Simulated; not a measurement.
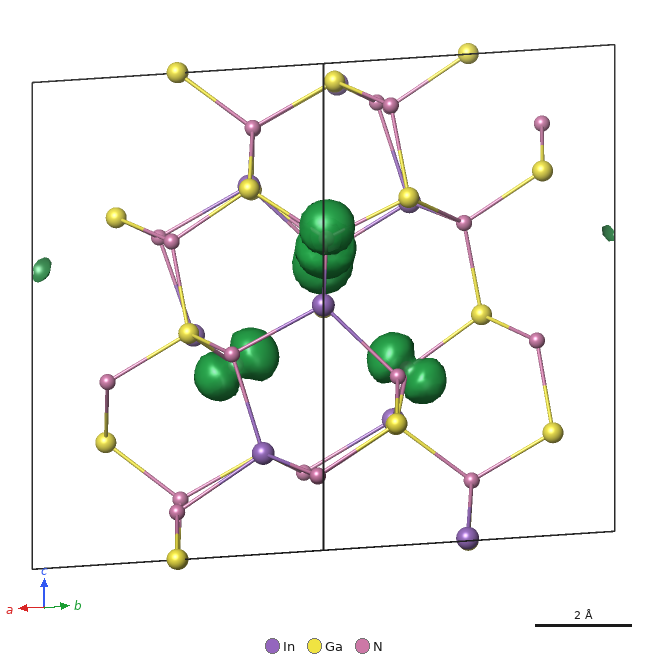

A gallium vacancy in InGa2N3 (48-site supercell, charge −2 at the neutral defect's positions). Spin density (up less down): green surfaces at +0.04, none at −0.04 e/Å³, in the supercell (defect at the centre) seen along [110].

Host space group Cmc2_1; k mesh 2×2×2, Gaussian smearing of 0.05 eV; spin-polarised; the charge is compensated by a uniform background, with no correction for the cell's size. The host cell comes from a database of computed structures, not from a measurement. Periodic copies of the defect are only 7.9 Å apart, so its states may overlap. The defect started at one place with small seeded moments; other sites and spin states weren't tried.

Level of theory: DFT PBE, scalar-relativistic, plane waves, PAW.

In a PAW calculation such maps are meaningful between the atoms, not at the nuclei.

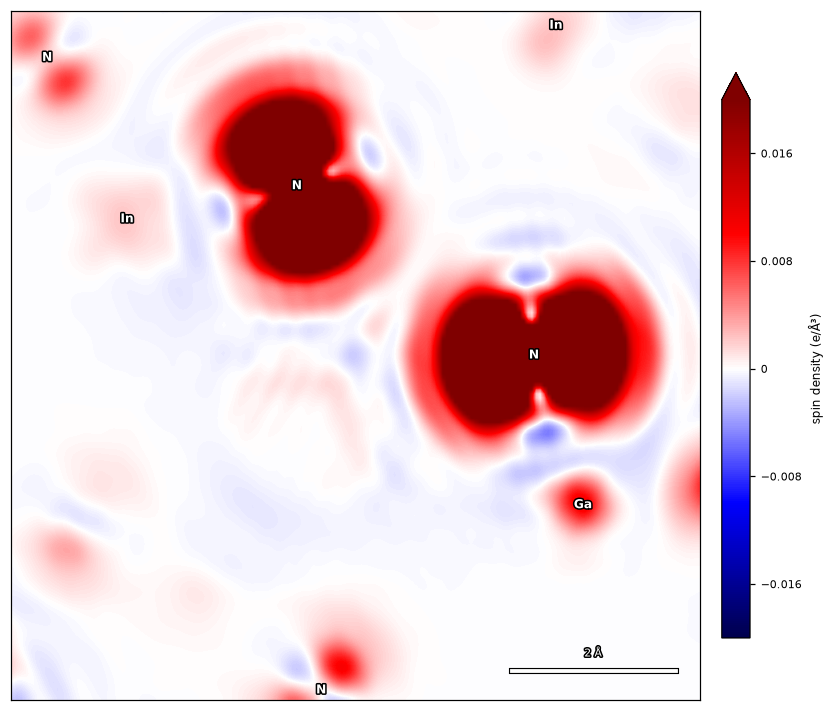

Also shown: a map on a plane through the defect site (centre) and two of its neighbours; periodic copies of the defect may show near the edges.

How large is the moment, and where does it sit?

Answer. The supercell carries 1.0 μB. The unpaired spin is localised: about 80 % of it stands above the even share that like atoms far from the site hold, and about 85 % lies on the four atoms within 2.3 Å of the site, out of 47. The largest shares are on three N atoms 2.2 Å from the site (70 % together), one N atom 2.2 Å from the site (15 %) and one N atom 5.1 Å from the site (under 10 %). Shares are sums over atomic cells sized by the Bader volumes. Semilocal functionals tend to spread such a state over equivalent atoms; it may sit on fewer of them in truth.

Time and hardware: 3 timed runs behind this (inputs of 47 to 48 atoms) took 8.9 s to 2 min of wall time each, on 8 threads of Arm Neoverse V2. Launch command: `dft run input.yaml --threads 8 --pin off --max-ram 16384MiB --backend cpu --events-out ev --progress --plain --runs-dir out`. The machines were shared, and the program was a development build.
